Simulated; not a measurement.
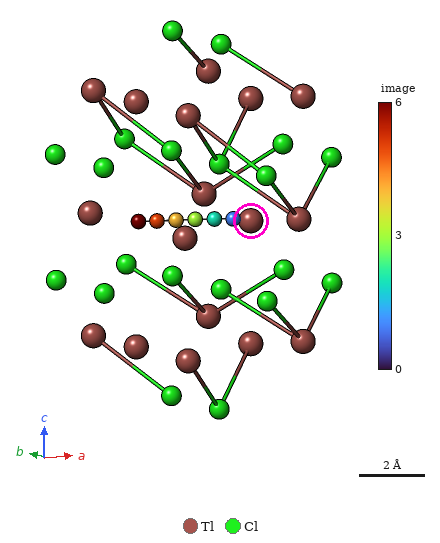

A search for the minimum-energy path of a defect cell of composition Tl₇Cl₈ with a Tl vacancy (15 atoms in the cell) by the nudged elastic band. Images are numbered from 0 (start) to 6 (end). The start is drawn whole; smaller spheres mark the moving atoms (Tl) in the later images, joined by lines and coloured by the number of the image. The picture is a ball-and-stick view of the atoms within 6.1 Å of the middle of the path, seen slightly off an axis. The moving atom is ringed, with any periodic copies. Bonds to atoms that aren't drawn are left out.

Theory: DFT, PAW plane waves, PBE. Run with plane-wave cutoff 420 eV; k-point mesh 2 × 2 × 2; cold smearing 0.15 eV; 5 movable images; climbing image; force threshold 0.05 eV/Å; iteration limit 40.

**Describe the path and its energy.**

It is a vacancy jump: a nearby atom moves into the empty site and leaves its own site empty. A Tl atom travels furthest, 3.80 Å from end to end, along −a, on a straight line. At the highest image its nearest neighbour (Cl) is 2.80 Å away, against 3.26 Å at the start, and the surrounding atoms stand up to 0.23 Å off the mean of their end positions. The highest point, image 3, lies 0.217 eV above the start and 0.212 eV above the end; the end is at +0.005 eV relative to the start. The band is converged.

Limits of the set-up: the cell has an odd number of electrons but was run without spin polarisation; the k-point mesh may be coarse for a cell with partly filled bands; the periodic images lie only 7.7 Å apart, so the values are limited by the cell's size.

Timing: the run behind this (15 atoms in its input) took 5.2 min on 4 threads of Arm Neoverse V2, with a peak memory of 2.3 GiB. Command: `dft run input.yaml --threads 4 --pin off --max-ram 8192MiB --backend cpu --events-out ev --progress --plain --runs-dir out`. The host was shared, and the program was a development build.
